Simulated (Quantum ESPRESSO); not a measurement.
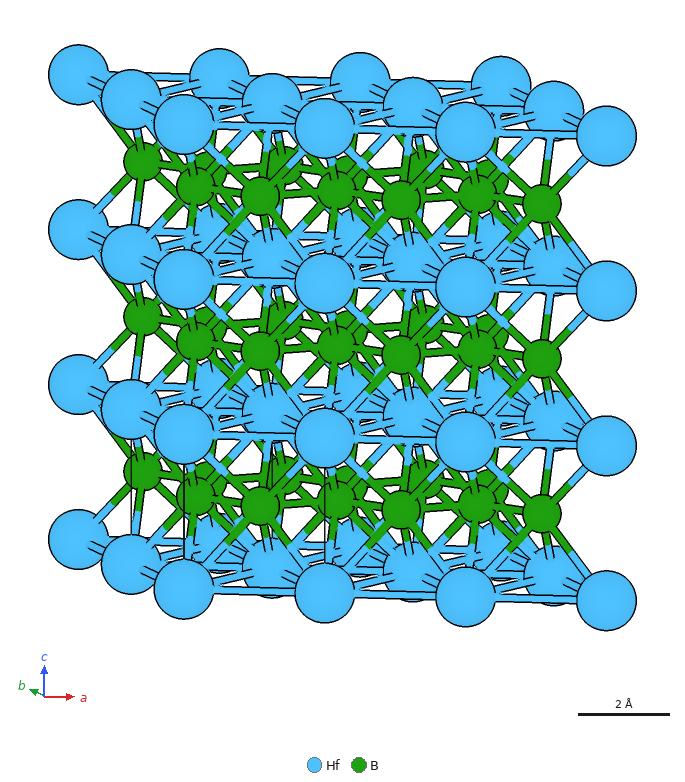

The structure (ball-and-stick view of the cell of the calculation, repeated 3 × 2 × 3, seen slightly off an axis). An atom can appear more than once, as a periodic image.

Electronic-structure run of HfB₂ (part 1 of 3)

HfB₂ (P6/mmm, 3 atoms in the cell), computed with Kohn-Sham DFT of a periodic cell, PBEsol, spin-orbit coupling, PseudoDojo 0.4 FR PBEsol standard, no spin polarisation (Quantum ESPRESSO 7.5).

The structure derives from an entry of the Crystallography Open Database.

## The input
```
&CONTROL
  calculation = 'scf'
  prefix = 'pwscf'
  outdir = './tmp'
  pseudo_dir = './pseudo'
  tprnfor = .true.
  tstress = .true.
  disk_io = 'low'
/
&SYSTEM
  ibrav = 0
  A = 3.14
  nat = 3
  ntyp = 2
  ecutwfc = 76
  nbnd = 30
  occupations = 'smearing'
  smearing = 'fd'
  degauss = 0.00367493
  noncolin = .true.
  lspinorb = .true.
/
&ELECTRONS
  conv_thr = 6d-10
  electron_maxstep = 120
  mixing_beta = 0.5
/
ATOMIC_SPECIES
Hf   178.4900 Hf.upf
B     10.8100 B.upf
CELL_PARAMETERS alat
   1.0000000000    0.0000000000    0.0000000000
  -0.5000000000    0.8660254038    0.0000000000
   0.0000000000    0.0000000000    1.1082802548
ATOMIC_POSITIONS alat
Hf     0.0000000000    0.0000000000    0.0000000000
B      0.5000000000    0.2886751346    0.5541401274
B     -0.0000000001    0.5773502692    0.5541401274
K_POINTS automatic
10 10 8 0 0 0
```

## File bands.in
```
&CONTROL
  calculation = 'bands'
  prefix = 'pwscf'
  outdir = './tmp'
  pseudo_dir = './pseudo'
  disk_io = 'low'
  verbosity = 'high'
/
&SYSTEM
  ibrav = 0
  A = 3.14
  nat = 3
  ntyp = 2
  ecutwfc = 76
  nbnd = 30
  occupations = 'smearing'
  smearing = 'fd'
  degauss = 0.00367493
  noncolin = .true.
  lspinorb = .true.
/
&ELECTRONS
  conv_thr = 1d-08
  electron_maxstep = 120
  mixing_beta = 0.5
  diago_full_acc = .true.
/
ATOMIC_SPECIES
Hf   178.4900 Hf.upf
B     10.8100 B.upf
CELL_PARAMETERS alat
   1.0000000000    0.0000000000    0.0000000000
  -0.5000000000    0.8660254038    0.0000000000
   0.0000000000    0.0000000000    1.1082802548
ATOMIC_POSITIONS alat
Hf     0.0000000000    0.0000000000    0.0000000000
B      0.5000000000    0.2886751346    0.5541401274
B     -0.0000000001    0.5773502692    0.5541401274
K_POINTS crystal
60
 0.0000000000  0.0000000000  0.0000000000 1
 0.0714285714  0.0000000000  0.0000000000 1
 0.1428571429  0.0000000000  0.0000000000 1
 0.2142857143  0.0000000000  0.0000000000 1
 0.2857142857  0.0000000000  0.0000000000 1
 0.3571428571  0.0000000000  0.0000000000 1
 0.4285714286  0.0000000000  0.0000000000 1
 0.5000000000  0.0000000000  0.0000000000 1
 0.4444444444  0.1111111111  0.0000000000 1
 0.3888888889  0.2222222222  0.0000000000 1
 0.3333333333  0.3333333333  0.0000000000 1
 0.2916666667  0.2916666667  0.0000000000 1
 0.2500000000  0.2500000000  0.0000000000 1
 0.2083333333  0.2083333333  0.0000000000 1
 0.1666666667  0.1666666667  0.0000000000 1
 0.1250000000  0.1250000000  0.0000000000 1
 0.0833333333  0.0833333333  0.0000000000 1
 0.0416666667  0.0416666667  0.0000000000 1
 0.0000000000  0.0000000000  0.0000000000 1
 0.0000000000  0.0000000000  0.1000000000 1
 0.0000000000  0.0000000000  0.2000000000 1
 0.0000000000  0.0000000000  0.3000000000 1
 0.0000000000  0.0000000000  0.4000000000 1
 0.0000000000  0.0000000000  0.5000000000 1
 0.0625000000  0.0000000000  0.5000000000 1
 0.1250000000  0.0000000000  0.5000000000 1
 0.1875000000  0.0000000000  0.5000000000 1
 0.2500000000  0.0000000000  0.5000000000 1
 0.3125000000  0.0000000000  0.5000000000 1
 0.3750000000  0.0000000000  0.5000000000 1
 0.4375000000  0.0000000000  0.5000000000 1
 0.5000000000  0.0000000000  0.5000000000 1
 0.4583333333  0.0833333333  0.5000000000 1
 0.4166666667  0.1666666667  0.5000000000 1
 0.3750000000  0.2500000000  0.5000000000 1
 0.3333333333  0.3333333333  0.5000000000 1
 0.3000000000  0.3000000000  0.5000000000 1
 0.2666666667  0.2666666667  0.5000000000 1
 0.2333333333  0.2333333333  0.5000000000 1
 0.2000000000  0.2000000000  0.5000000000 1
 0.1666666667  0.1666666667  0.5000000000 1
 0.1333333333  0.1333333333  0.5000000000 1
 0.1000000000  0.1000000000  0.5000000000 1
 0.0666666667  0.0666666667  0.5000000000 1
 0.0333333333  0.0333333333  0.5000000000 1
 0.0000000000  0.0000000000  0.5000000000 1
 0.5000000000  0.0000000000  0.5000000000 1
 0.5000000000  0.0000000000  0.4166666667 1
 0.5000000000  0.0000000000  0.3333333333 1
 0.5000000000  0.0000000000  0.2500000000 1
 0.5000000000  0.0000000000  0.1666666667 1
 0.5000000000  0.0000000000  0.0833333333 1
 0.5000000000  0.0000000000  0.0000000000 1
 0.3333333333  0.3333333333  0.0000000000 1
 0.3333333333  0.3333333333  0.0833333333 1
 0.3333333333  0.3333333333  0.1666666667 1
 0.3333333333  0.3333333333  0.2500000000 1
 0.3333333333  0.3333333333  0.3333333333 1
 0.3333333333  0.3333333333  0.4166666667 1
 0.3333333333  0.3333333333  0.5000000000 1
```

Run on 1 thread of INTEL XEON PLATINUM @ 2.30GHz (Emerald Rapids), 24 GiB of memory available, shared host.

Launched with:
```bash
OMP_NUM_THREADS=1 pw.x -in pw.in > pw.out
OMP_NUM_THREADS=1 pw.x -in bands.in > bands.out
```

## Output
```
This program is part of the open-source Quantum ESPRESSO suite
     for quantum simulation of materials; please cite
         "P. Giannozzi et al., J. Phys.:Condens. Matter 21 395502 (2009);
         "P. Giannozzi et al., J. Phys.:Condens. Matter 29 465901 (2017);
         "P. Giannozzi et al., J. Chem. Phys. 152 154105 (2020);
          URL
     in publications or presentations arising from this work. More details at

     Message from routine setup:
     using ibrav=0 with symmetry is DISCOURAGED, use correct ibrav instead

     G-vector sticks info
     --------------------
     sticks:   dense  smooth     PW     G-vecs:    dense   smooth      PW
     Sum         745     745    211                17977    17977    2893

     Using Slab Decomposition

     bravais-lattice index     =            0
     lattice parameter (alat)  =       5.9337  a.u.
     unit-cell volume          =     200.5237 (a.u.)^3
     number of atoms/cell      =            3
     number of atomic types    =            2
     number of electrons       =        18.00
     number of Kohn-Sham states=           30
     kinetic-energy cutoff     =      76.0000  Ry
     charge density cutoff     =     304.0000  Ry
     scf convergence threshold =      6.0E-10
     mixing beta               =       0.5000
     number of iterations used =            8  plain     mixing
     Exchange-correlation= PBESOL
                           (   1   4  10   8   0   0   0)
     Non magnetic calculation with spin-orbit

     celldm(1)=   5.933740  celldm(2)=   0.000000  celldm(3)=   0.000000
     celldm(4)=   0.000000  celldm(5)=   0.000000  celldm(6)=   0.000000

     crystal axes: (cart. coord. in units of alat)
               a(1) = (   1.000000   0.000000   0.000000 )
               a(2) = (  -0.500000   0.866025   0.000000 )
               a(3) = (   0.000000   0.000000   1.108280 )

     reciprocal axes: (cart. coord. in units 2 pi/alat)
               b(1) = (  1.000000  0.577350 -0.000000 )
               b(2) = (  0.000000  1.154701  0.000000 )
               b(3) = (  0.000000 -0.000000  0.902299 )

     PseudoPot. # 1 for Hf read from file:
     Hf.upf
     Pseudo is Norm-conserving + core correction, Zval = 12.0
     Generated using ONCVPSP code by D. R. Hamann
     Using radial grid of 1696 points, 14 beta functions with:
                l(1) =   0
                l(2) =   0
                l(3) =   1
                l(4) =   1
                l(5) =   1
                l(6) =   1
                l(7) =   2
                l(8) =   2
                l(9) =   2
               l(10) =   2
               l(11) =   3
               l(12) =   3
               l(13) =   3
               l(14) =   3

     PseudoPot. # 2 for B  read from file:
     B.upf
     Pseudo is Norm-conserving + core correction, Zval =  3.0
     Generated using ONCVPSP code by D. R. Hamann
     Using radial grid of 1534 points,  6 beta functions with:
                l(1) =   0
                l(2) =   0
                l(3) =   1
                l(4) =   1
                l(5) =   1
                l(6) =   1

     atomic species   valence    mass     pseudopotential
     Hf               12.00   178.49000     Hf( 1.00)
     B                 3.00    10.81000     B ( 1.00)

     24 Sym. Ops., with inversion, found

   Cartesian axes

     site n.     atom                  positions (alat units)
         1        Hf     tau(   1) = (   0.0000000   0.0000000   0.0000000  )
         2        B      tau(   2) = (   0.5000000   0.2886751   0.5541401  )
         3        B      tau(   3) = (  -0.0000000   0.5773503   0.5541401  )

     number of k points=    70  Fermi-Dirac smearing, width (Ry)=  0.0037
                       cart. coord. in units 2pi/alat
        k(    1) = (   0.0000000   0.0000000   0.0000000), wk =   0.0012500
        k(    2) = (   0.0000000   0.0000000   0.1127874), wk =   0.0025000
        k(    3) = (   0.0000000   0.0000000   0.2255747), wk =   0.0025000
        k(    4) = (   0.0000000   0.0000000   0.3383621), wk =   0.0025000
        k(    5) = (   0.0000000   0.0000000  -0.4511494), wk =   0.0012500
        k(    6) = (   0.0000000   0.1154701   0.0000000), wk =   0.0075000
        k(    7) = (   0.0000000   0.1154701   0.1127874), wk =   0.0150000
        k(    8) = (   0.0000000   0.1154701   0.2255747), wk =   0.0150000
        k(    9) = (   0.0000000   0.1154701   0.3383621), wk =   0.0150000
        k(   10) = (   0.0000000   0.1154701  -0.4511494), wk =   0.0075000
        k(   11) = (   0.0000000   0.2309401   0.0000000), wk =   0.0075000
        k(   12) = (   0.0000000   0.2309401   0.1127874), wk =   0.0150000
        k(   13) = (   0.0000000   0.2309401   0.2255747), wk =   0.0150000
        k(   14) = (   0.0000000   0.2309401   0.3383621), wk =   0.0150000
        k(   15) = (   0.0000000   0.2309401  -0.4511494), wk =   0.0075000
        k(   16) = (   0.0000000   0.3464102   0.0000000), wk =   0.0075000
        k(   17) = (   0.0000000   0.3464102   0.1127874), wk =   0.0150000
        k(   18) = (   0.0000000   0.3464102   0.2255747), wk =   0.0150000
        k(   19) = (   0.0000000   0.3464102   0.3383621), wk =   0.0150000
        k(   20) = (   0.0000000   0.3464102  -0.4511494), wk =   0.0075000
        k(   21) = (   0.0000000   0.4618802   0.0000000), wk =   0.0075000
        k(   22) = (   0.0000000   0.4618802   0.1127874), wk =   0.0150000
        k(   23) = (   0.0000000   0.4618802   0.2255747), wk =   0.0150000
        k(   24) = (   0.0000000   0.4618802   0.3383621), wk =   0.0150000
        k(   25) = (   0.0000000   0.4618802  -0.4511494), wk =   0.0075000
        k(   26) = (   0.0000000  -0.5773503   0.0000000), wk =   0.0037500
        k(   27) = (   0.0000000  -0.5773503   0.1127874), wk =   0.0075000
        k(   28) = (   0.0000000  -0.5773503   0.2255747), wk =   0.0075000
        k(   29) = (   0.0000000  -0.5773503   0.3383621), wk =   0.0075000
        k(   30) = (   0.0000000  -0.5773503  -0.4511494), wk =   0.0037500
        k(   31) = (   0.1000000   0.1732051   0.0000000), wk =   0.0075000
        k(   32) = (   0.1000000   0.1732051   0.1127874), wk =   0.0150000
        k(   33) = (   0.1000000   0.1732051   0.2255747), wk =   0.0150000
        k(   34) = (   0.1000000   0.1732051   0.3383621), wk =   0.0150000
        k(   35) = (   0.1000000   0.1732051  -0.4511494), wk =   0.0075000
        k(   36) = (   0.1000000   0.2886751   0.0000000), wk =   0.0150000
        k(   37) = (   0.1000000   0.2886751   0.1127874), wk =   0.0300000
        k(   38) = (   0.1000000   0.2886751   0.2255747), wk =   0.0300000
        k(   39) = (   0.1000000   0.2886751   0.3383621), wk =   0.0300000
        k(   40) = (   0.1000000   0.2886751  -0.4511494), wk =   0.0150000
        k(   41) = (   0.1000000   0.4041452   0.0000000), wk =   0.0150000
        k(   42) = (   0.1000000   0.4041452   0.1127874), wk =   0.0300000
        k(   43) = (   0.1000000   0.4041452   0.2255747), wk =   0.0300000
        k(   44) = (   0.1000000   0.4041452   0.3383621), wk =   0.0300000
        k(   45) = (   0.1000000   0.4041452  -0.4511494), wk =   0.0150000
        k(   46) = (   0.1000000   0.5196152   0.0000000), wk =   0.0150000
        k(   47) = (   0.1000000   0.5196152   0.1127874), wk =   0.0300000
        k(   48) = (   0.1000000   0.5196152   0.2255747), wk =   0.0300000
        k(   49) = (   0.1000000   0.5196152   0.3383621), wk =   0.0300000
        k(   50) = (   0.1000000   0.5196152  -0.4511494), wk =   0.0150000
        k(   51) = (   0.2000000   0.3464102   0.0000000), wk =   0.0075000
        k(   52) = (   0.2000000   0.3464102   0.1127874), wk =   0.0150000
        k(   53) = (   0.2000000   0.3464102   0.2255747), wk =   0.0150000
        k(   54) = (   0.2000000   0.3464102   0.3383621), wk =   0.0150000
        k(   55) = (   0.2000000   0.3464102  -0.4511494), wk =   0.0075000
        k(   56) = (   0.2000000   0.4618802   0.0000000), wk =   0.0150000
        k(   57) = (   0.2000000   0.4618802   0.1127874), wk =   0.0300000
        k(   58) = (   0.2000000   0.4618802   0.2255747), wk =   0.0300000
        k(   59) = (   0.2000000   0.4618802   0.3383621), wk =   0.0300000
        k(   60) = (   0.2000000   0.4618802  -0.4511494), wk =   0.0150000
        k(   61) = (   0.2000000   0.5773503   0.0000000), wk =   0.0075000
        k(   62) = (   0.2000000   0.5773503   0.1127874), wk =   0.0150000
        k(   63) = (   0.2000000   0.5773503   0.2255747), wk =   0.0150000
        k(   64) = (   0.2000000   0.5773503   0.3383621), wk =   0.0150000
        k(   65) = (   0.2000000   0.5773503  -0.4511494), wk =   0.0075000
        k(   66) = (   0.3000000   0.5196152   0.0000000), wk =   0.0075000
        k(   67) = (   0.3000000   0.5196152   0.1127874), wk =   0.0150000
        k(   68) = (   0.3000000   0.5196152   0.2255747), wk =   0.0150000
        k(   69) = (   0.3000000   0.5196152   0.3383621), wk =   0.0150000
        k(   70) = (   0.3000000   0.5196152  -0.4511494), wk =   0.0075000

     Dense  grid:    17977 G-vectors     FFT dimensions: (  36,  36,  40)

     Initial potential from superposition of free atoms

     starting charge      17.9978, renormalised to      18.0000
     Starting wfcs are   36 randomized atomic wfcs

     Self-consistent Calculation

     iteration #  1     ecut=    76.00 Ry     beta= 0.50
     Davidson diagonalization with overlap
     ethr =  1.00E-02,  avg # of iterations =  2.8

     total energy              =    -124.91621927 Ry
     estimated scf accuracy    <       0.24836289 Ry

     iteration #  2     ecut=    76.00 Ry     beta= 0.50
     Davidson diagonalization with overlap
     ethr =  1.38E-03,  avg # of iterations =  2.1

     total energy              =    -124.98549947 Ry
     estimated scf accuracy    <       0.01708121 Ry

     iteration #  3     ecut=    76.00 Ry     beta= 0.50
     Davidson diagonalization with overlap
     ethr =  9.49E-05,  avg # of iterations =  4.3

     total energy              =    -124.98927799 Ry
     estimated scf accuracy    <       0.00065326 Ry
```

The PBEsol band structure with spin-orbit coupling behind this (3 atoms in its input) took 2.6 min (wall time) on one thread of Intel Xeon Platinum 8581C (Emerald Rapids). The machine was shared with other jobs.
